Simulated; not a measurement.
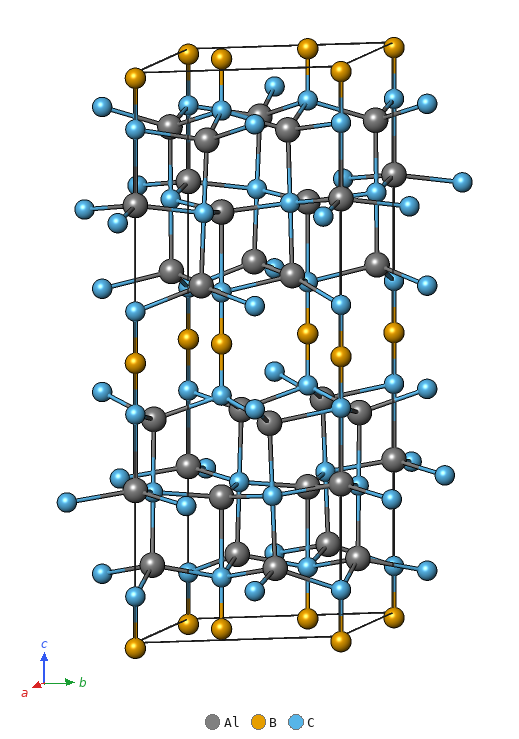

Drawn in the ball-and-stick manner and seen slightly off an axis. Atoms at the boundary of the conventional unit cell (the box) are drawn once for each face, edge or corner they touch. Some neighbours outside the box are added.

The composition is Al3BC3.

Q: Describe the environment of the Al atoms.

A: Four C.

Q: What are the neighbours of B?

A: Each B has two C in a linear arrangement.

Q: What is the topology of the bonding, in broad terms?

A: The bonds build a three-dimensional framework.

The structure comes from a structure listed in the Materials Project. Earlier steps of the study may have refined or changed the cell and positions. It went into a calculation with the program.

The run behind this (42 atoms in its input) took 2 min of wall time on one thread of Arm Neoverse V1. The host was shared, so the time is rough. The program was a development build.
